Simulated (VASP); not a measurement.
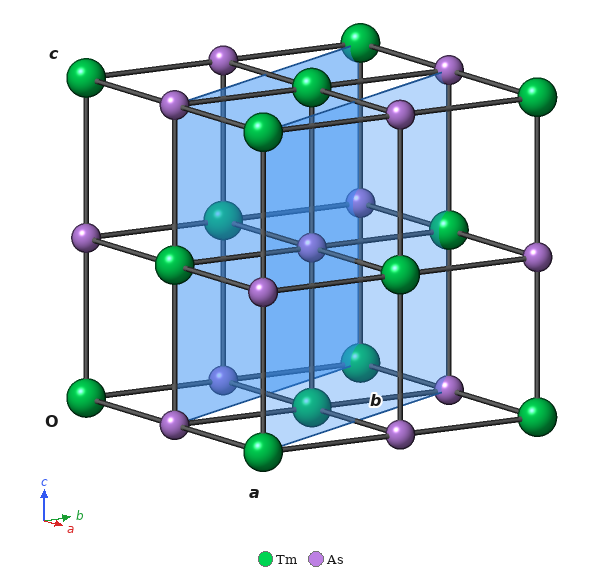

Every member of one family of equally spaced planes, hx + ky + lz = a whole number, that cuts the unit cell is shaded (one member passes through the origin O, touching the cell only at an edge or corner). Crystal: TmAs, an entry of the Crystallography Open Database, as set up for an electronic-structure calculation. Symmetry computed with spglib at a tolerance of 0.002 Å; standard conventional cell.

a = 5.711 Å, b = 5.711 Å, c = 5.711 Å, α = 90.00°, β = 90.00°, γ = 90.00°.

Which (hkl) family is drawn?

Answer. (2 1 0); the opposite sign names the same planes. The member next to the origin meets the axes a at 1/2, b at 1, c never.

What is the spacing?

Answer. d = 2.554 Å.

Which atoms of the cell lie in these planes (within 0.03 Å)?

Answer. 2 of the 4 Tm, 2 of the 4 As.

The space group is No. 225, Fm-3m. How many reflections hkl are equivalent to this one (itself included), and does it occur?

Answer. 24 reflections are equivalent in the Laue class m-3m. The reflection is systematically absent, by the centring.

Run time: the PBE single point behind this (2 atoms in its input) needed 3.7 min of wall time on one MPI rank of Intel Xeon Platinum 8488C (Sapphire Rapids). Command: `mpirun -np 1 vasp_std > vasp.out`. The host was shared, so the time is rough.
